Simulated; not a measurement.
A series of calculations on ZrS₃

## 1. Relaxation

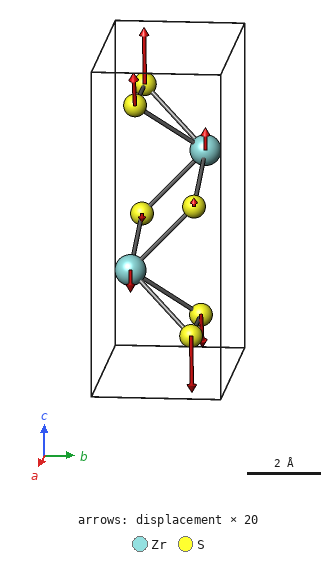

This is a relaxation of crystalline ZrS$_{3}$ (set up in P2_1/m). The starting structure is drawn; red arrows show the displacements (the part carried along by the change of the cell is left out), magnified 20 times.

A ball-and-stick model of the cell of the calculation, seen from a free direction.

Case: relaxed at 1 GPa.

These are results of DFT PBEsol, scalar-relativistic, plane waves, PAW, not measurements. Set-up: plane-wave cutoff 420 eV; k-point mesh 6 × 8 × 4; occupations gaussian; smearing width 0.02 eV; target pressure 1 GPa; no spin polarisation; cell and atoms relaxed; force threshold 0.008 eV/Å; at most 50 steps.

Question: Which element moves most?

Answer: Sulfur: up to 0.082 Å, against 0.032 Å for zirconium.

Question: What did the optimiser do to the structure, and how much energy did it gain?

Answer: The largest moves relative to the cell, 0.082 Å, are those of S atoms. By element the largest moves are S 0.082 Å, Zr 0.032 Å. The drawn cell changes as follows: a 5.064 → 5.049 Å (−0.3 %), b 3.590 → 3.588 Å (0.0 %), c 9.061 → 8.873 Å (−2.1 %); the volume changes by −2.4 %. Some distances before and after: S–Zr 2.680 → 2.673 Å, S–S 2.073 → 2.080 Å, S–Zr 2.587 → 2.593 Å. The space group stays P2_1/m (No. 11). After 3 accepted moves (5 points after the start) the energy has risen by 1.3 meV per atom. With the target pressure of 1 GPa, the enthalpy E + pV changes by −1.8 meV per atom. The largest force component goes from 0.13 to 0.0071 eV/Å. Pressure: 1.00 GPa at the start and 1.00 GPa at the end. The line search rejected the trial step at point 1 of the run, counted from 0. At 1 point the geometry stayed and the basis and grid were re-selected for the new cell (energy shift of less than 0.05 meV per atom at most each time). The run took 85 s on 2 threads of Arm Neoverse V1, with other jobs on the host, peak memory 0.65 GiB.

Limits of the set-up: without a dispersion correction the spacing of layers or molecules that only dispersion holds together is unreliable.

## 2. Relaxation

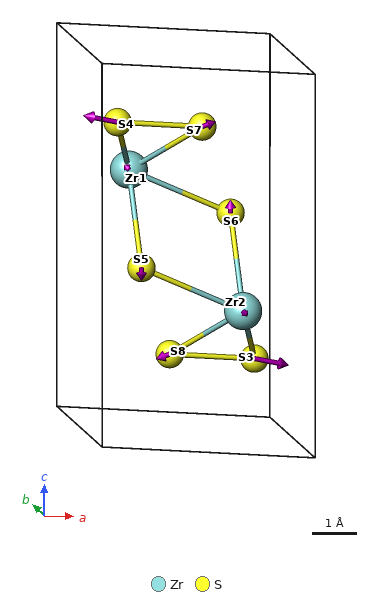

This is a relaxation of solid ZrS3 (set up in P2_1/m). The starting structure is drawn; purple arrows show the displacements (the part carried along by the change of the cell is left out), magnified 20 times.

The picture is a ball-and-stick view of the cell of the calculation, seen slightly off an axis.

Theory: DFT PBEsol, scalar-relativistic, plane waves, PAW. (plane-wave cutoff 420 eV; k-point mesh 6 × 8 × 4; occupations gaussian; smearing width 0.02 eV; no spin polarisation; cell and atoms relaxed; force threshold 0.005 eV/Å; at most 80 steps)

> Atoms of which element are displaced furthest, and by how much?

Sulfur: up to 0.043 Å, against 0.009 Å for zirconium.

> What did the optimiser do to the structure, and how much energy did it gain?

Over 4 accepted moves (6 points after the start) the energy falls by 8.5 meV per atom. Largest force component: 0.25 eV/Å at the start, 0.0028 eV/Å at the end. The pressure goes from −2.38 to 0.00 GPa. The line search rejected the trial step at point 1 of the run, counted from 0. The SCF was repeated once at an unchanged geometry on a basis and grid sized afresh for the cell, which shifted the energy by 0.1 meV per atom at most. The largest moves relative to the cell, 0.043 Å, are those of S3 and S4. S3 goes roughly along +a. Largest moves by element: S 0.043 Å, Zr 0.009 Å. The drawn cell changes as follows: a 5.178 → 5.080 Å (−1.9 %), b 3.652 → 3.602 Å (−1.4 %), c 9.198 → 9.090 Å (−1.2 %), β 97.4° → 97.1°; the volume changes by −4.3 %. Near-neighbour distances that change, for instance: Zr1–S6 2.742 → 2.689 Å, Zr1–S4 2.619 → 2.595 Å, S3–S8 2.060 → 2.079 Å, Zr1–S5 2.611 → 2.594 Å. The space group stays P2_1/m (No. 11). Cost: 110 s on 2 threads of Arm Neoverse V1, with other jobs on the host, peak memory 0.66 GiB.

Limits of the set-up: without a dispersion correction the spacing of layers or molecules that only dispersion holds together is unreliable.

## 3. Series

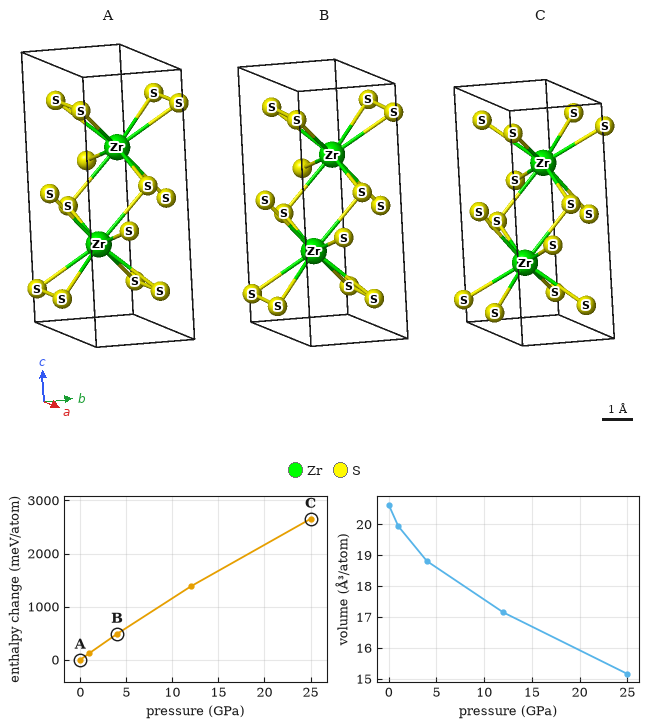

Members of a series of calculations on solid ZrS3 (set up in P2_1/m), marked on the first curve. Style: ball-and-stick. Shown: the cell of the calculation, slightly off an axis.

Method: DFT PBEsol, scalar-relativistic, plane waves, PAW. Settings: plane-wave cutoff 420 eV; occupations gaussian; no spin polarisation. The k-mesh is chosen for each cell (6×8×4, 8×10×6). Smearing widths differ between the runs.

Q: How does the crystal respond to pressure?

A: The structure is relaxed at several pressures. A (pressure 0.0 GPa): enthalpy change 0.0 meV/atom, volume 20.63 Å³ per atom. B (pressure 4.0 GPa): enthalpy change 488 meV/atom, volume 18.81 Å³ per atom. C (pressure 25.0 GPa): enthalpy change 2653 meV/atom, volume 15.16 Å³ per atom. The rest compares A with C. Cell: a 5.080 → 4.604 Å (−9.4 %), b 3.602 → 3.364 Å (−6.6 %), c 9.090 → 7.912 Å (−13.0 %), β 97.1° → 98.2°. Volume −26.5 %. Some distances before and after: S–S 3.001 → 2.042 Å, S–S 2.079 → 2.563 Å, S–Zr 2.689 → 2.512 Å. New contacts form: S–S (3.00 → 2.04 Å).

Limits of the set-up: without a dispersion correction the spacing of layers or molecules that only dispersion holds together is unreliable.
